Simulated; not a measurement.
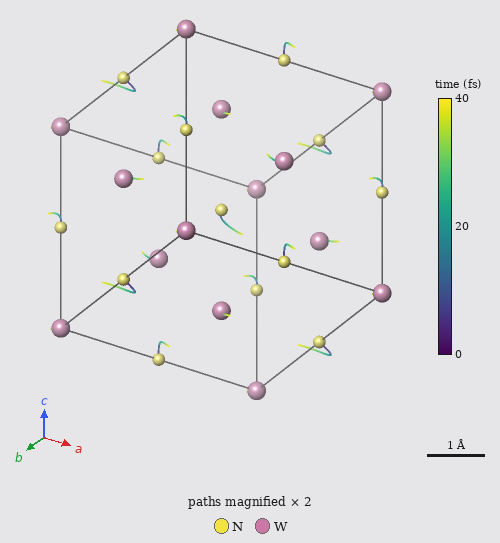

First-principles dynamics of an 8-atom cell of WN (set up in Fm-3m), 40 fs long. Lines trace each atom's path, coloured by time; spheres stand at the starting positions. The excursions are magnified 2 times. Seen from a free direction in the simulation cell.

These are results of an electronic-structure code, DFT, PAW plane waves, PBEsol, not measurements. Settings: plane-wave cutoff 420 eV; k-point mesh 4 × 4 × 4; Fermi-Dirac smearing 0.05 eV; constant energy (NVE); velocities drawn for 600 K; time step 1 fs.

The input:
```yaml
crystal:
  lattice:
    - [4.149546, 0.0, 0.0]
    - [0.0, 4.149546, 0.0]
    - [0.0, 0.0, 4.149546]
  atoms:
    - { symbol: "N", position: [0.5, 0.0, 0.0] }
    - { symbol: "N", position: [0.0, 0.0, 0.5] }
    - { symbol: "N", position: [0.0, 0.5, 0.0] }
    - { symbol: "N", position: [0.5, 0.5, 0.5] }
    - { symbol: W, position: [0.0, 0.0, 0.0] }
    - { symbol: W, position: [0.0, 0.5, 0.5] }
    - { symbol: W, position: [0.5, 0.5, 0.0] }
    - { symbol: W, position: [0.5, 0.0, 0.5] }
kpoints:
  mp_grid: { grid: [4, 4, 4] }
magnetization:
  spin_polarized: false
scf:
  occupations: { method: fermi_dirac, width: 0.05 }
hamiltonian:
  pseudopotentials: { kind: paw }
  xc: pbesol
basis:
  ecutwfc: 420
md:
  timestep: 1.0
  n_steps: 40
  ensemble: nve
  temperature: 600.0
  initial_velocities: maxwell_boltzmann
  seed: 67176
```

Command:
```bash
dft run input.yaml --threads 2 --pin off --max-ram 2560MiB --backend cpu --events-out ev --progress --plain --runs-dir out
```

> Describe the motion.

In the second half of the run the atoms are, in the root-mean-square, this far from where they began (common drift taken out): N 0.19 Å, W 0.10 Å. The potential energy sinks well below that of the force-free first frame, so the starting arrangement isn't stable at these settings: the atoms shift into a lower-energy one. Over the second half the temperature averages 1566 K (spread ±538 K). It is well above the start because potential energy is released as heat. The potential energy is still drifting at the end, so the run hasn't reached equilibrium. The potential energy in the second half lies on average 109 meV per atom below the first frame. The total energy stays between −0.13 and 0.064 meV per atom of its start. A straight-line fit has a slope that amounts to −0.13 meV per atom over 40 fs (0.1 % of the mean kinetic energy), and the ripple about it is under 0.1 % of the kinetic energy's fluctuation. With a drift under 2 % and a ripple under 7 %, the integration is accurate.

Limits of the set-up: the k-point mesh is coarse for a cell with partly filled bands.

The run took 2.4 min on 2 threads of Arm Neoverse V1 (shared host), peak memory 0.42 GiB.
